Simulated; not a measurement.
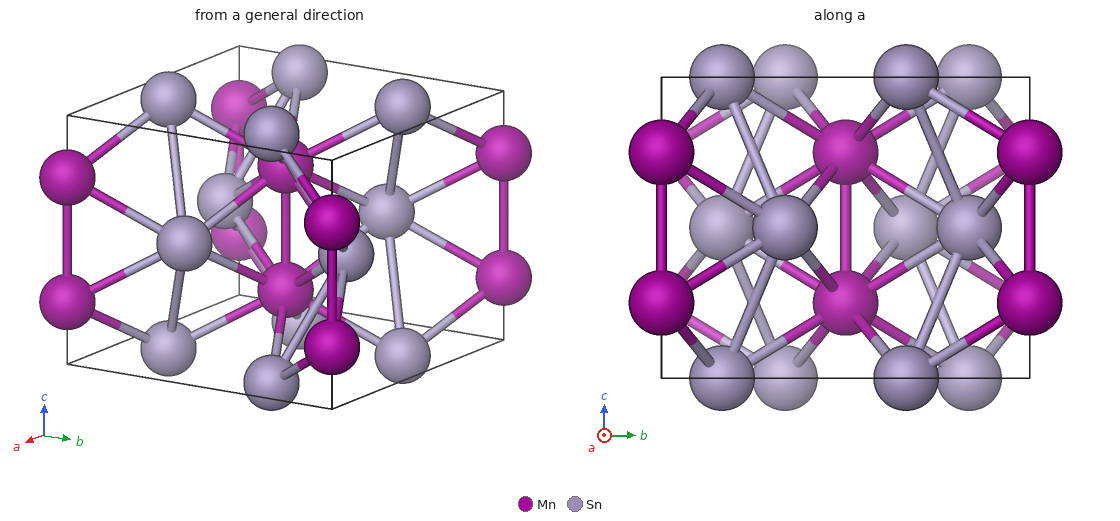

Structure drawing (ball-and-stick), viewed from a general direction and along the a axis. The outline marks the conventional unit cell.

The bonds drawn are Mn–Mn up to 2.98 Å, Mn–Sn up to 3.10 Å, Sn–Sn up to 3.17 Å (cut-off distances).

Work out the formula from the picture.

Answer. MnSn2. The cell holds 4 Mn, 8 Sn, counting shared atoms by their share.

State the lattice type.

Answer. Body-centred tetragonal.

What kind of network do the bonds form?

Answer. The bonds build a three-dimensional framework.

Its origin is a structure as deposited in the Crystallography Open Database. Earlier steps of the study may have refined or changed the cell and positions. It was run through an electronic-structure code as a DFT input.

Timing: a run of the calculation behind this (2 SCF iterations) took 3.1 min of wall time on one thread of Intel Xeon Platinum 8259CL (Skylake/Cascade Lake). Shared host; development build.
